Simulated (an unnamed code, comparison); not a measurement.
System: PdSb₂ (pyrite-type cubic), space group Pa-3 (No. 205).

Calculation (unnamed code): density functional and related methods for the ideal system with static nuclei, beside a published experiment.

measurement temperature 300 K.

The measurement: powder X-ray diffraction; crushed flux-grown single crystals.

Settings: LDA: 420 eV, k mesh 6×6×6, own relaxed cell; PBE: 420 eV, k mesh 6×6×6, own relaxed cell; PBE+D3(BJ): 420 eV, k mesh 6×6×6, own relaxed cell; PBEsol: 420 eV, k mesh 6×6×6, own relaxed cell; r2SCAN: 500 eV, k mesh 6×6×6, own relaxed cell.

What does the calculation give for the lattice constant a (Pa-3, standard setting) by several levels of theory beside the measured value? The cases: LDA; PBE; PBE+D3(BJ); PBEsol; r2SCAN.

The measured value is 6.464 Å. Nearest: PBEsol. From nearest to farthest: PBEsol 6.464 (under 0.05 % off); PBE+D3(BJ) 6.477 (+0.2 %); LDA 6.416 (−0.7 %); r2SCAN 6.524 (+0.9 %); PBE 6.567 (+1.6 %) (values in Å). The measurement lies within the span of the levels: LDA falls short and PBE overshoots, the usual pattern of over- and underbinding.

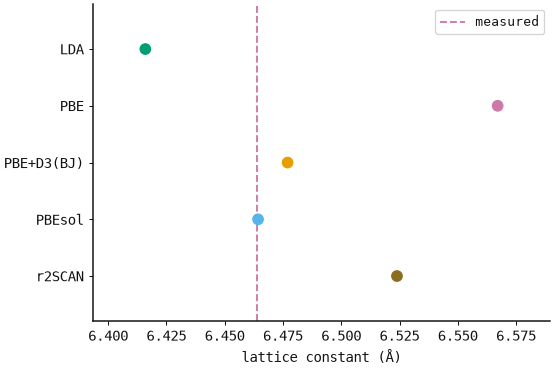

Caveats: about the measurement: room-temperature powder XRD on crushed flux-grown crystals; about the measurement and the calculation: same cubic lattice constant of the same phase, measured at room temperature against static nuclei.

Notes kept with the whole set of runs made for this paper; some concern runs or levels that aren't shown here:
- Cells, moduli and phonons were computed without spin-orbit coupling.

Wall-clock times with 12 atoms in the input, where recorded: PBE single point, 4.1 s; LDA cell relaxation, 65 s; PBE cell relaxation, 66 s; PBE+D3(BJ) cell relaxation, 66 s; PBEsol cell relaxation, 67 s; r2SCAN cell relaxation, 97 s. They ran on 4 threads of Arm Neoverse V2. The times give a sense of scale, and aren't a controlled comparison. The hosts were shared, and the unnamed code was a development build.
